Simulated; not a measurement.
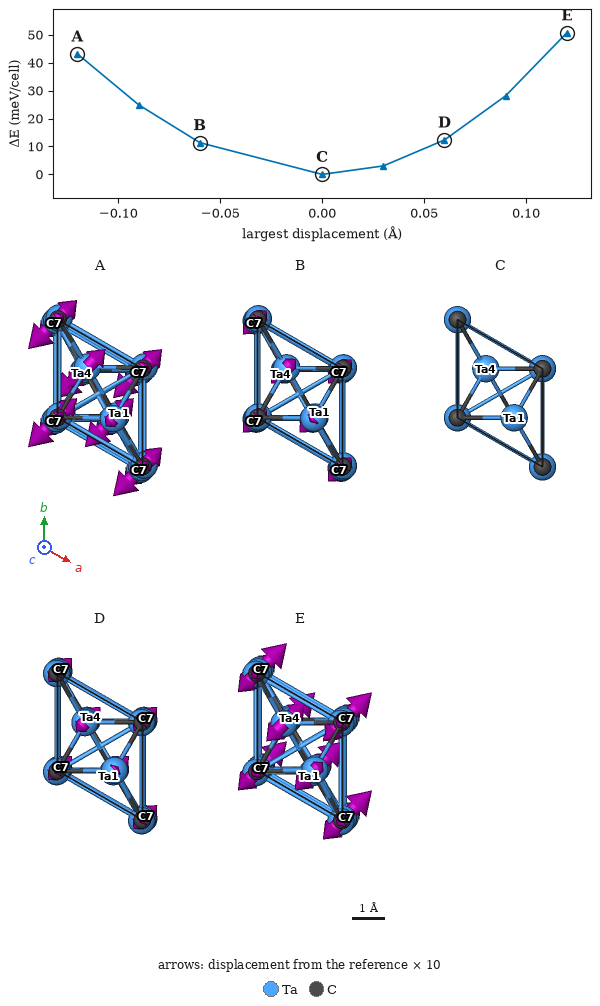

A scan of a crystal of Ta4C3 (R3m): a normal mode at the zone centre (one arbitrary combination within a set of 2 degenerate modes) is frozen in with the cell fixed, the amplitude being the largest displacement of an atom. The lettered frames are marked on the plot. A ball-and-stick model of the conventional cell (3 times the calculation's cell), seen along the c axis. Purple arrows: displacements from the reference. Lengths and directions refer to the drawn axes.

The calculation used DFT PBEsol, scalar-relativistic, plane waves, PAW. (plane-wave cutoff 420 eV; k-point mesh 12 × 12 × 12; occupations gaussian; smearing width 0.15 eV; no spin polarisation). Energies (free energies at the smearing named) are counted from the relaxed crystal.

**What does the scan show?**

The harmonic wavenumber of the mode is 71 cm⁻¹, a stable vibration. The lowest computed point lies at the amplitude 0.00 Å (0.0 meV/cell). The well is lopsided: at ±0.12 Å the energy is 1.2 times higher on the positive side. At the highest point the shortest interatomic distance is 2.11 Å, against 2.14 Å in the reference.

The computed points:

| largest displacement (Å) | ΔE (meV/cell) |
| --- | --- |
| −0.12 | 43.1 |
| −0.09 | 24.9 |
| −0.06 | 11.4 |
| 0.00 | 0.0 |
| 0.03 | 3.0 |
| 0.06 | 12.3 |
| 0.09 | 28.2 |
| 0.12 | 50.7 |

Wall time of the runs, where recorded: PBEsol single point (8 runs, 7 atoms), 52 to 54 s each; PBEsol phonon run, 7.4 min. They ran on 2 threads of Intel Xeon 6975P-C (Granite Rapids) or Intel Xeon at 2.5 GHz (Skylake/Cascade Lake). Each time covers all that its run computed. The hosts were shared, so the times are rough. The program was a development build.
